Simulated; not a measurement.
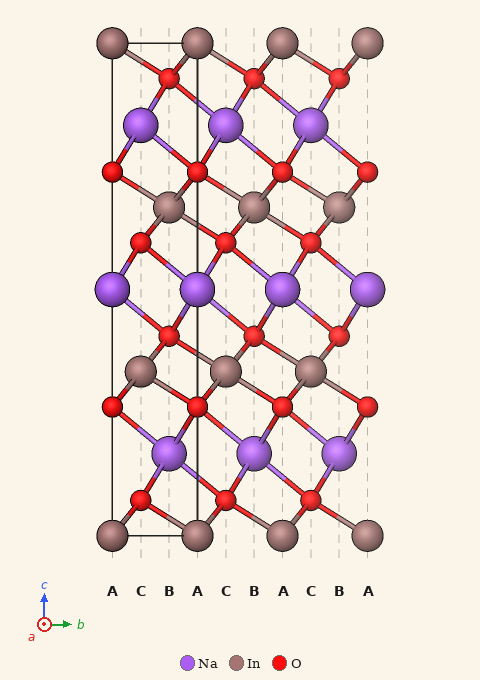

Projection along an edge of the hexagonal mesh, stacking direction c upwards. The dashed lines mark the three columns A (0, 0), B (1/3, 2/3) and C (2/3, 1/3). The sequence starts with the first layer at or above the cell's origin.

The compound is NaInO₂, taken as the input geometry of an electronic-structure calculation (not necessarily at equilibrium).

Read off the stacking sequence over one period.

In(A) – O(C) – Na(B) – O(A) – In(C) – O(B) – Na(A) – O(C) – In(B) – O(A) – Na(C) – O(B) (twelve layers in 16.28 Å).

How are the O layers alone stacked?

O layers alone: CABCAB, the cubic close-packed type.

Which positions between or in the O layers do the other atoms fill?

Na: three octahedral sites; In: three octahedral sites, counted in one hexagonal cell.

What short polytype symbol fits?

Polytype symbol O3, Delmas's symbol (site of Na and number of slabs in the repeat).

Run time: the PBEsol single point behind this (4 atoms in its input) needed 3.4 s on one thread (processor not recorded). The program was a development build.
